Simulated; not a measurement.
# AlAgS2: properties at the relaxed cell

Aim: for AlAgS2, compare with the cell as listed and compute the optical spectrum.

Computed with an electronic-structure code (DFT PBE, scalar-relativistic, plane waves, PAW, unless a step's input says otherwise).

## (1) Starting point

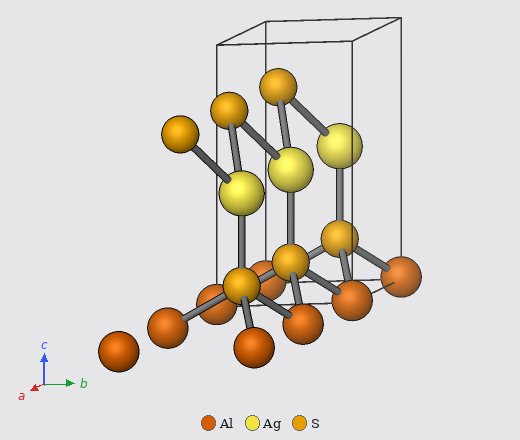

The starting structure, seen slightly off an axis (aluminium orange, silver yellow, sulfur amber). 3×1×1 cells are drawn. Atoms on the faces are drawn again on the opposite ones.

As a file:

```cif
data_structure
_symmetry_space_group_name_H-M 'P3m1'
_symmetry_Int_Tables_number 156
_cell_length_a 3.5420
_cell_length_b 3.5420
_cell_length_c 6.8795
_cell_angle_alpha 90.000
_cell_angle_beta 90.000
_cell_angle_gamma 120.000
_cell_volume 74.75
loop_
_atom_site_label
_atom_site_type_symbol
_atom_site_symmetry_multiplicity
_atom_site_Wyckoff_symbol
_atom_site_fract_x
_atom_site_fract_y
_atom_site_fract_z
_atom_site_occupancy
Al1 Al 1 a 0.00000 0.00000 0.00831 1
Ag1 Ag 1 b 0.33333 0.66667 0.54332 1
S1 S 1 b 0.33333 0.66667 0.18930 1
S2 S 1 c 0.66667 0.33333 0.80407 1
```

It is the result of an earlier relaxation at this level (volume 18.69 Å³/atom; gap on the mesh: 1.73 eV).

## (2) Back to the database's cell

input.yaml

```yaml
crystal:
  lattice:
    - [3.5000004706, 0.0, 0.0]
    - [-1.7500002353, 3.0310893208, 0.0]
    - [0.0, 0.0, 6.84]
  atoms:
    - { symbol: Al, position: [0.0, 0.0, 0.0] }
    - { symbol: Ag, position: [0.3333333333, 0.6666666667, 0.545] }
    - { symbol: S, position: [0.3333333333, 0.6666666667, 0.186] }
    - { symbol: S, position: [0.6666666667, 0.3333333333, 0.814] }
basis:
  ecutwfc: 420
kpoints:
  mp_grid: { grid: [9, 9, 4] }
hamiltonian:
  xc: pbe
scf:
  occupations: { method: gaussian, width: 0.02 }
output:
  forces: true
  stress: true
  eigenvalues: true
  populations: true
```

On the command line:

```sh
$ dft run input.yaml --threads 1 --pin off --max-ram 2560MiB --backend cpu --events-out ev --progress --plain --runs-dir out
```

Output, shortened:

```text
Warning: RAYON_NUM_THREADS=1 ignored (pool sized by the plan → 1); use --threads N
[...]
Pseudopotentials: kind: paw
Pseudopotential: Al, paw, valence charge 3, recommended cutoff 420 eV (normal), Al.paw
Pseudopotential: Ag, paw, valence charge 19, recommended cutoff 420 eV (normal), Ag.paw
Pseudopotential: S, paw, valence charge 6, recommended cutoff 420 eV (normal), S.paw
Functional definition: PBE
[...]
Crystal: 4 atoms, lattice volume = 72.564 Å³
Basis set: ecut = 420 eV, 1409 PW (Γ), exchange–correlation on 48×48×96 points (8 copies of the dense FFT grid, shifted against one another)
Bands: 21, of which v1, the nominal top of the filled ones, is band 17 counted from 1 (16 counted from 0)
Symmetry: 6 space group operations
Space group: P3m1 (ITA 156), of the structure as read, at distance tolerance 4.2e-5 Å
k-points: 43 of 324 (time reversal used)
[...]
SCF iter   1: F=—  HF=-9934.883881 eV  |F-HF|=—  |Δ(HF+E_count)|=         —  Δρ=1.66e-3  dr2=2.13e-3  ethr=1.77e-3  ⟨swp⟩=6.5  Hψ=4669  notcnv=0
[...]
SCF iter   6: F=-9934.883252 eV  HF=-9934.883252 eV  |F-HF|=4.39e-8  |Δ(HF+E_count)|=   8.77e-8  Δρ=1.07e-5  dr2=8.92e-8  ethr=2.94e-10  ⟨swp⟩=3.1  Hψ=3955  notcnv=0
[...]
SCF converged after 6 iterations
Free energy (F): -9934.883252 eV
[...]
E sigma→0 (E₀):  -9934.883252 eV
Fermi energy:    9.181457 eV
[...]
--- Forces (eV/Å), atoms counted from 1 ---
  atom   1  Al     0.00000000    -0.00000000     0.95584897
  atom   2  Ag    -0.00000000     0.00000000    -0.23817648
  atom   3  S      0.00000000     0.00000000     0.33486178
  atom   4  S      0.00000000    -0.00000000    -1.05257171
[...]
--- Stress (GPa, compression-positive) ---
        3.303476       0.000000      -0.000000
        0.000000       3.303476       0.000000
        0.000000       0.000000       3.478541
  P = ⅓ Tr σ = 3.3618 GPa (33.618 kbar)
--- Band table (eV; the first three rows and the last of 43) ---
  k-point 0: bands = ["-82.1874", "-45.7273", "-45.6756", "-45.6756", "-5.8578", "-3.8763", "2.4135", "4.4612", "5.0419", "5.0419", "5.4102", "5.4102", "7.3912", "7.3912", "7.5359", "8.2019", "8.2019", "10.0840", "13.0859", "13.7298", "14.6861"]
[...]
--- Löwdin populations: 4 sites ---
  site symbol       q [e]
     0     Al      2.5132
     1     Ag     18.4777
     2      S      6.3505
     3      S      6.4441
  spilling = 0.006310 (of n_electrons = 34.000000)
```

It took 7.2 s on 1 thread of Arm Neoverse V1, shared host; peak memory 0.37 GiB.

Per atom:

| atom | Löwdin electrons |
| --- | --- |
| Al1 | 2.51 |
| Ag2 | 18.48 |
| S3 | 6.35 |
| S4 | 6.44 |

The Löwdin counts miss 0.21 of the 34 electrons, which the atomic orbitals do not span, so they are no charges.

## (3) Changed: ecutrho_ratio 6, xc rpbe, accuracy high, ecutwfc left out

Edit input.yaml of step 2 so:

```diff
@@ -11,3 +11,3 @@
 basis:
-  ecutwfc: 420
+  ecutrho_ratio: 6
 kpoints:
@@ -15,3 +15,3 @@
 hamiltonian:
-  xc: pbe
+  xc: rpbe
 scf:
@@ -20,4 +20,4 @@
   forces: true
+  eigenvalues: true
   stress: true
-  eigenvalues: true
-  populations: true
+accuracy: high
```

On the command line:

```sh
$ dft run input.yaml --threads 1 --pin off --max-ram 2560MiB --backend cpu --events-out ev --progress --plain --runs-dir out
```

Output, shortened:

```text
Warning: RAYON_NUM_THREADS=1 ignored (pool sized by the plan → 1); use --threads N
[...]
[... 4 set-up lines as earlier in the session ...]
Functional definition: RPBE
[...]
Crystal: 4 atoms, lattice volume = 72.564 Å³
Basis set: ecut = 420 eV, 1409 PW (Γ), exchange–correlation on 72×72×128 points (8 copies of the dense FFT grid, shifted against one another)
Bands: 21, of which v1, the nominal top of the filled ones, is band 17 counted from 1 (16 counted from 0)
[... 2 set-up lines as earlier in the session ...]
k-points: 43 of 324 (time reversal used)
[...]
SCF converged after 10 iterations
Free energy (F): -9952.659504 eV
[...]
E sigma→0 (E₀):  -9952.659504 eV
Fermi energy:    9.337968 eV
[...]
--- Forces (eV/Å), atoms counted from 1 ---
  atom   1  Al     0.00000000    -0.00000000     0.95765720
  atom   2  Ag     0.00000000     0.00000000    -0.25860161
  atom   3  S      0.00000000     0.00000000     0.31163112
  atom   4  S      0.00000000    -0.00000000    -1.01068779
[...]
--- Stress (GPa, compression-positive) ---
        5.708144       0.000000       0.000000
        0.000000       5.708144       0.000000
       -0.000000       0.000000       6.479918
  P = ⅓ Tr σ = 5.9654 GPa (59.654 kbar)
--- Band table (eV; the first three rows and the last of 43) ---
  k-point 0: bands = ["-82.0649", "-45.6062", "-45.5611", "-45.5611", "-5.7463", "-3.7690", "2.5577", "4.5910", "5.1554", "5.1554", "5.5260", "5.5260", "7.4907", "7.4907", "7.6674", "8.3056", "8.3056", "10.2955", "13.2639", "13.9227", "14.8390"]
[...]
```

It took 8.2 s on 1 thread of Arm Neoverse V1, shared host; peak memory 0.41 GiB.

| run | ending | energy change | pressure (GPa) | gap (eV) | force (eV/Å) | cycles | time |
| --- | --- | --- | --- | --- | --- | --- | --- |
| step 2 | converged | - | 3.4 | 1.81 | 1.05 | 6 | 7.2 s |
| variant | converged | not comparable | 6.0 | 1.92 | 1.01 | 10 | 8.2 s |

Total energies don't compare across a change of functional; the pressure goes from 3.4 to 6.0 GPa, the gap on the mesh goes from 1.81 to 1.92 eV and the largest force goes from 1.05 to 1.01 eV/Å. The numerical grids and accuracy level changed too.

## (4) Atoms relaxed in the listed cell

Edit input.yaml of step 2 so:

```diff
@@ -22,2 +22,9 @@
   eigenvalues: true
-  populations: true
+  write_density: true
+  write_potential: true
+  elf: true
+  volumetric_format: npy
+relax:
+  adjacent_minimum: "off"
+  f_tol: 0.01
+  max_steps: 40
```

On the command line:

```sh
$ dft run input.yaml --threads 1 --pin off --max-ram 2560MiB --backend cpu --events-out ev --progress --plain --runs-dir out
```

Output, shortened:

```text
Warning: output.stress: scf.convergence.dr2_threshold = 1e-7 eV (the SCF's general default) is looser than the 4e-10 eV advised for a printed stress (1e-10 eV for each atom of the cell: 4). What an SCF threshold leaves in a stress goes as its square root, and in the free energy as the [...]
Warning: RAYON_NUM_THREADS=1 ignored (pool sized by the plan → 1); use --threads N
[...]
[... 5 set-up lines as earlier in the session ...]
[...]
Crystal: 4 atoms, lattice volume = 72.564 Å³
Basis set: ecut = 420 eV, 1409 PW (Γ), exchange–correlation on 48×48×96 points (8 copies of the dense FFT grid, shifted against one another)
Bands: 21, of which v1, the nominal top of the filled ones, is band 17 counted from 1 (16 counted from 0)
[... 1 set-up line as earlier in the session ...]
[...]
  atom   2  Ag     0.00000000     0.00000000    -0.00256693
  atom   3  S      0.00000000     0.00000000    -0.00670030
  atom   4  S      0.00000000    -0.00000000     0.00562188
[...]
--- Stress (GPa, compression-positive) ---
        2.428758       0.000000      -0.000000
        0.000000       2.428758       0.000000
       -0.000000       0.000000       2.227723
  P = ⅓ Tr σ = 2.3617 GPa (23.617 kbar)
--- Band table (eV; the first three rows and the last of 43) ---
  k-point 0: bands = ["-82.1702", "-45.7187", "-45.6536", "-45.6536", "-5.6636", "-3.9763", "2.3239", "4.3743", "5.0323", "5.0323", "5.4026", "5.4026", "7.5384", "7.5389", "7.5389", "8.3200", "8.3200", "10.1896", "13.1458", "13.8441", "14.7647"]
[...]
--- Relaxed structure (5 steps of the walk, 5 accepted, 0 SCFs on fresh bases) ---
  F+E_penalty+E_count = -9934.95455981 eV   max|allowed force component| = 6.697e-3 eV/Å
  atoms:
    - { symbol: Al, position: [-1.850371707600888e-17, -2.3129646347434483e-17, 0.008173266851122385] }
    - { symbol: Ag, position: [0.33333333333333326, 0.6666666666666665, 0.5432312728457326] }
    - { symbol: S, position: [0.33333333333333326, 0.6666666666666665, 0.19050251453952952] }
    - { symbol: S, position: [0.6666666666666667, 0.33333333333333326, 0.8030929457636153] }
```

It took 35 s on 1 thread of Arm Neoverse V1, shared host; peak memory 0.38 GiB.

Step by step:

```csv
step,E - E(step 1) (eV/cell),largest force component (eV/Å)
1,0.0000,1.0526
2,-0.0650,0.3732
3,-0.0709,0.0746
4,-0.0713,0.0067
5,-0.0713,0.0067
```

Step 1 is the start.

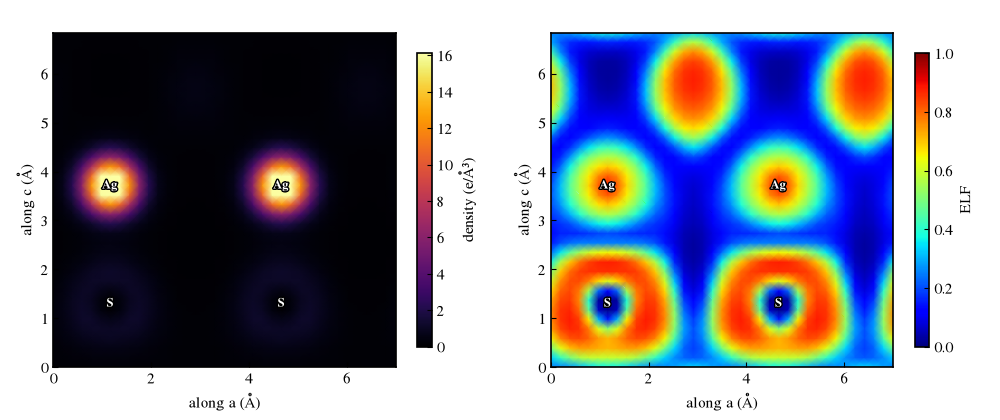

Density (left) and ELF (right) in a lattice plane of the grid's cell (edges 3.50 and 6.84 Å, at 0.667 of the third edge), which holds Ag and S. Only atoms in the plane are labelled; the density scale stops at 16.12 e/Å³. Both are smooth fields of the valence electrons: close to the nuclei they are not physical.

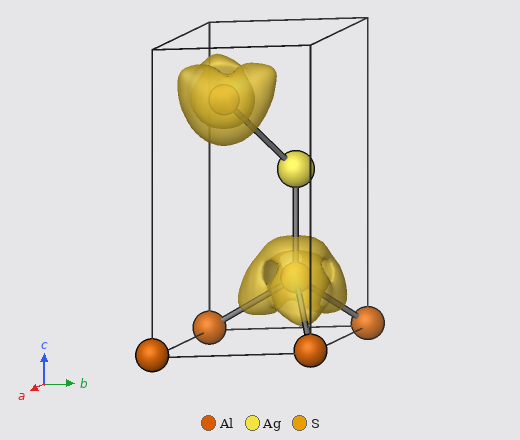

Surface of ELF = 0.82, drawn in one cell.

Outside the cores ELF peaks at 0.92 on the S–Al line, 0.9 Å from S; 0.88 on the S–Ag line, 0.8 Å from S; 0.86 beside S, off the lines to its neighbours, 0.8 Å from S.

## (5) Changed: xc rpbe

input.yaml

```yaml
crystal:
  lattice:
    - [3.5000004706, 0.0, 0.0]
    - [-1.7500002353, 3.0310893208, 0.0]
    - [0.0, 0.0, 6.84]
  atoms:
    - { symbol: Al, position: [0.0, 0.0, 0.0081732669] }
    - { symbol: Ag, position: [0.3333333333, 0.6666666667, 0.5432312728] }
    - { symbol: S, position: [0.3333333333, 0.6666666667, 0.1905025145] }
    - { symbol: S, position: [0.6666666667, 0.3333333333, 0.8030929458] }
basis:
  ecutwfc: 420
kpoints:
  mp_grid: { grid: [9, 9, 4] }
hamiltonian:
  xc: rpbe
scf:
  occupations: { method: gaussian, width: 0.02 }
output:
  forces: true
  eigenvalues: true
  stress: true
```

On the command line:

```sh
$ dft run input.yaml --threads 1 --pin off --max-ram 2560MiB --backend cpu --events-out ev --progress --plain --runs-dir out
```

Output, shortened:

```text
Warning: RAYON_NUM_THREADS=1 ignored (pool sized by the plan → 1); use --threads N
[...]
[... 5 set-up lines as earlier in the session ...]
[...]
Crystal: 4 atoms, lattice volume = 72.564 Å³
Basis set: ecut = 420 eV, 1409 PW (Γ), exchange–correlation on 48×48×96 points (8 copies of the dense FFT grid, shifted against one another)
Bands: 21, of which v1, the nominal top of the filled ones, is band 17 counted from 1 (16 counted from 0)
[... 2 set-up lines as earlier in the session ...]
k-points: 43 of 324 (time reversal used)
[...]
SCF iter   7: F=-9952.725441 eV  HF=-9952.725441 eV  |F-HF|=6.07e-9  |Δ(HF+E_count)|=   2.24e-7  Δρ=2.98e-6  dr2=5.73e-9  ethr=2.94e-10  ⟨swp⟩=5.1  Hψ=3869  notcnv=0
[...]
SCF converged after 7 iterations
Free energy (F): -9952.725441 eV
[...]
E sigma→0 (E₀):  -9952.725441 eV
Fermi energy:    9.442240 eV
[...]
--- Forces (eV/Å), atoms counted from 1 ---
  atom   1  Al     0.00000000    -0.00000000    -0.01591677
  atom   2  Ag     0.00000000     0.00000000    -0.02092675
  atom   3  S      0.00000000     0.00000000    -0.04033151
  atom   4  S      0.00000000    -0.00000000     0.07713804
[...]
--- Stress (GPa, compression-positive) ---
        4.799144       0.000000       0.000000
        0.000000       4.799144       0.000000
       -0.000000       0.000000       5.218580
  P = ⅓ Tr σ = 4.9390 GPa (49.390 kbar)
--- Band table (eV; the first three rows and the last of 43) ---
  k-point 0: bands = ["-82.0461", "-45.5958", "-45.5372", "-45.5372", "-5.5533", "-3.8716", "2.4665", "4.5047", "5.1480", "5.1480", "5.5199", "5.5199", "7.6353", "7.6353", "7.6677", "8.4223", "8.4223", "10.4028", "13.3344", "14.0214", "14.9184"]
[...]
```

Wall time 6 s (1 thread of Arm Neoverse V1, shared host); peak memory 0.37 GiB.

| run | ending | energy change | pressure (GPa) | gap (eV) | force (eV/Å) | cycles | time |
| --- | --- | --- | --- | --- | --- | --- | --- |
| step 4 | converged | - | 2.4 | 1.81 | 0.01 | - | 35 s |
| variant | converged | not comparable | 4.9 | 1.92 | 0.08 | 7 | 6 s |

A change of functional puts the total energy on another scale; the pressure goes from 2.4 to 4.9 GPa, the gap on the mesh goes from 1.81 to 1.92 eV and the largest force goes from 0.01 to 0.08 eV/Å. At this fixed cell a higher pressure means that this functional prefers a larger volume than the reference.

[end of part 1 of 2]
